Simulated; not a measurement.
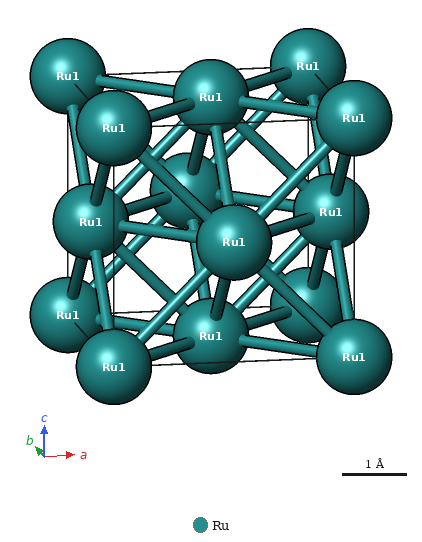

**Figure 1.** The structure as given in the input (ball-and-stick view of the cell 4 times as large as that of the calculation, set on its symmetry axes, seen slightly off an axis; atoms are numbered from 1 in the order of the input). Near neighbours in the crystal (not all of them lie inside the picture): Ru has 12 Ru at 2.71 Å.

**Ru: a changed input and its effect**

System: Ru (1 atom in the cell).
Method of run 1: DFT PBE, scalar-relativistic, plane waves, PAW, no spin polarisation.

The structure derives from an entry of the Crystallography Open Database. Text and figures count atoms from 1; the logs count them from 0 in places.

### Input file, run 1
```yaml
crystal:
  lattice:
    - [0.0, 1.915, 1.915]
    - [1.915, 0.0, 1.915]
    - [1.915, 1.915, 0.0]
  atoms:
    - { symbol: Ru, position: [0.0, 0.0, 0.0] }
basis:
  ecutwfc: 420
kpoints:
  mp_grid: { grid: [18, 18, 18] }
hamiltonian:
  xc: pbe
scf:
  occupations: { method: gaussian, width: 0.1 }
output:
  forces: true
  stress: true
  eigenvalues: true
  populations: true
```

Launched with:
```bash
dft run input.yaml --threads 1 --pin off --max-ram 2560MiB --backend cpu --events-out ev --progress --plain --runs-dir out
```

Hardware: 1 thread of Arm Neoverse V1, 112 GiB of memory available, shared host.

### Output, shortened to warnings, some set-up lines, iterations and results (run 1)
```
Basis set: ecut = 420 eV, 283 PW (Γ), exchange–correlation on 40×40×40 points (8 copies of the dense FFT grid, shifted against one another)
Symmetry: 48 space group operations
k-points: 195 of 5832
Initial density: superposition of atomic densities (neutral atoms: chi_scale 0, normalization atom), corrected by the library's trained network
[...]
SCF iter   1: F=—  HF=-5878.576928 eV  |F-HF|=—  |Δ(HF+E_count)|=         —  Δρ=7.38e-3  dr2=1.81e-3  ethr=1.77e-3  ⟨swp⟩=5.0  Hψ=13112  notcnv=0
SCF iter   2: F=—  HF=-5878.576621 eV  |F-HF|=—  |Δ(HF+E_count)|=   3.07e-4  Δρ=3.56e-3  dr2=3.65e-4  ethr=1.13e-5  ⟨swp⟩=2.2  Hψ=4922  notcnv=0
SCF iter   3: F=—  HF=-5878.576742 eV  |F-HF|=—  |Δ(HF+E_count)|=   1.21e-4  Δρ=1.09e-3  dr2=9.34e-5  ethr=2.28e-6  ⟨swp⟩=2.7  Hψ=3714  notcnv=0
SCF iter   4: F=—  HF=-5878.576731 eV  |F-HF|=—  |Δ(HF+E_count)|=   1.06e-5  Δρ=1.32e-4  dr2=1.45e-6  ethr=5.84e-7  ⟨swp⟩=2.5  Hψ=3404  notcnv=0
SCF iter   5: F=—  HF=-5878.576732 eV  |F-HF|=—  |Δ(HF+E_count)|=   3.11e-7  Δρ=4.13e-5  dr2=2.01e-7  ethr=9.07e-9  ⟨swp⟩=2.2  Hψ=3653  notcnv=0
SCF iter   6: F=-5878.576731 eV  HF=-5878.576731 eV  |F-HF|=1.91e-8  |Δ(HF+E_count)|=   3.93e-8  Δρ=1.51e-5  dr2=2.80e-8  ethr=6.25e-10  ⟨swp⟩=4.5  Hψ=8121  notcnv=0
SCF 1 converged in 6 iterations: F = -5878.576731 eV  dr2 = 2.80e-8
SCF converged after 6 iterations
Free energy (F): -5878.576731 eV
Harris-Foulkes:  -5878.576731 eV  (|F-HF|=1.91e-8)
Internal energy: -5878.571464 eV  (E = F + TS)
E sigma→0 (E₀):  -5878.574098 eV
Entropy (-TS):   -0.005268 eV (-5.268 meV/atom)
Fermi energy:    22.444236 eV
--- Per-component energies (eV) ---
  E_band       = -66.486345
  E_kinetic    = 513.210725
  E_local      = -1292.670960  (includes V_loc(G=0)·N_el)
  E_nonlocal   = 343.063174
  E_hartree    = 415.125836
  E_xc         = -190.190117
  E_vxc        = -238.740539  (∫ρ·V_xc dr)
  E_paw        = -3460.684426  (= ΣΔE_a)
  E_vpaw       = -221.607104  (= ΣTr[D̂ρ^β])
  E_aug_tail   = -0.000182  (compensation charges beyond the density's cutoff)
  E_ewald      = -2206.425514
  E_smearing   = -0.005268  (= −TS)
  E_closure    = 0.000000  (closes the sum)
  Σ components = -5878.576731   (vs F -5878.576731, Δ=0.00e0)
--- Forces (eV/Å), atoms counted from 1 ---
  atom   1  Ru    -0.00000000    -0.00000000     0.00000000
  max |Σ_I F_I| component: 1.03e-31 eV/Å
--- Stress (GPa, compression-positive) ---
       -4.576130       0.000000      -0.000000
        0.000000      -4.576130       0.000000
        0.000000       0.000000      -4.576130
  P = ⅓ Tr σ = -4.5761 GPa (-45.761 kbar)
--- Löwdin populations: 1 site ---
  site symbol       q [e]
     0     Ru     15.9101
  spilling = 0.005619 (of n_electrons = 16.000000)
```

The input of run 2 differs as follows (lines with − go, lines with + come):
```diff
-  mp_grid: { grid: [18, 18, 18] }
+  mp_grid: { grid: [8, 8, 8] }
-  populations: true
```

How does run 2 compare with run 1?

The free energy of run 2 is 33.7 meV per atom lower, which measures how much it depends on this numerical setting. The pressure goes from −4.58 to −5.35 GPa. The number of SCF iterations is the same. The irreducible k-points go from 195 to 29.

### Output, shortened to warnings, some set-up lines, iterations and results (run 2)
```
Basis set: ecut = 420 eV, 283 PW (Γ), exchange–correlation on 40×40×40 points (8 copies of the dense FFT grid, shifted against one another)
Symmetry: 48 space group operations
k-points: 29 of 512
Initial density: superposition of atomic densities (neutral atoms: chi_scale 0, normalization atom), corrected by the library's trained network
[...]
SCF iter   1: F=—  HF=-5878.610736 eV  |F-HF|=—  |Δ(HF+E_count)|=         —  Δρ=8.40e-3  dr2=2.56e-3  ethr=1.77e-3  ⟨swp⟩=5.0  Hψ=1928  notcnv=0
SCF iter   2: F=—  HF=-5878.610304 eV  |F-HF|=—  |Δ(HF+E_count)|=   4.31e-4  Δρ=4.10e-3  dr2=4.69e-4  ethr=1.60e-5  ⟨swp⟩=2.2  Hψ=736  notcnv=0
SCF iter   3: F=—  HF=-5878.610395 eV  |F-HF|=—  |Δ(HF+E_count)|=   9.04e-5  Δρ=1.49e-3  dr2=8.42e-5  ethr=2.93e-6  ⟨swp⟩=2.8  Hψ=567  notcnv=0
SCF iter   4: F=—  HF=-5878.610408 eV  |F-HF|=—  |Δ(HF+E_count)|=   1.29e-5  Δρ=1.14e-4  dr2=1.17e-6  ethr=5.26e-7  ⟨swp⟩=2.3  Hψ=478  notcnv=0
SCF iter   5: F=-5878.610408 eV  HF=-5878.610408 eV  |F-HF|=4.36e-8  |Δ(HF+E_count)|=   1.11e-7  Δρ=2.49e-5  dr2=7.11e-8  ethr=7.33e-9  ⟨swp⟩=2.0  Hψ=569  notcnv=0
SCF iter   6: F=-5878.610408 eV  HF=-5878.610408 eV  |F-HF|=4.00e-9  |Δ(HF+E_count)|=   1.21e-8  Δρ=6.84e-6  dr2=5.87e-9  ethr=4.44e-10  ⟨swp⟩=2.8  Hψ=1233  notcnv=0
SCF 1 converged in 6 iterations: F = -5878.610408 eV  dr2 = 5.87e-9
SCF converged after 6 iterations
Free energy (F): -5878.610408 eV
Harris-Foulkes:  -5878.610408 eV  (|F-HF|=4.00e-9)
Internal energy: -5878.606444 eV  (E = F + TS)
E sigma→0 (E₀):  -5878.608426 eV
Entropy (-TS):   -0.003963 eV (-3.963 meV/atom)
Fermi energy:    22.376893 eV
--- Per-component energies (eV) ---
  E_band       = -66.371107
  E_kinetic    = 513.298849
  E_local      = -1292.969328  (includes V_loc(G=0)·N_el)
  E_nonlocal   = 343.098819
  E_hartree    = 415.304475
  E_xc         = -190.202092
  E_vxc        = -238.756085  (∫ρ·V_xc dr)
  E_paw        = -3460.711471  (= ΣΔE_a)
  E_vpaw       = -221.655252  (= ΣTr[D̂ρ^β])
  E_aug_tail   = -0.000182  (compensation charges beyond the density's cutoff)
  E_ewald      = -2206.425514
  E_smearing   = -0.003963  (= −TS)
  E_closure    = -0.000000  (closes the sum)
  Σ components = -5878.610408   (vs F -5878.610408, Δ=0.00e0)
--- Forces (eV/Å), atoms counted from 1 ---
  atom   1  Ru    -0.00000000     0.00000000     0.00000000
  max |Σ_I F_I| component: 7.81e-32 eV/Å
--- Stress (GPa, compression-positive) ---
       -5.354213      -0.000000       0.000000
       -0.000000      -5.354213       0.000000
        0.000000      -0.000000      -5.354213
  P = ⅓ Tr σ = -5.3542 GPa (-53.542 kbar)
```

### The two runs side by side

```csv
quantity,run 1,run 2
outcome,converged,converged
free energy per atom (eV),−5878.5767,−5878.6104
"energy per atom, smearing taken to zero (eV)",−5878.5741,−5878.6084
gap on the mesh (eV),0.00,0.00
pressure (GPa),−4.58,−5.35
largest force (eV/Å),0.000,0.000
SCF iterations,6,6
irreducible k-points,195,29
plane waves at Γ,283,283
wall time (shared host),2.8 s,0.59 s
```

For run 2: The cell is under a tension of 5.4 GPa at this level, so it is not at its volume of zero pressure.
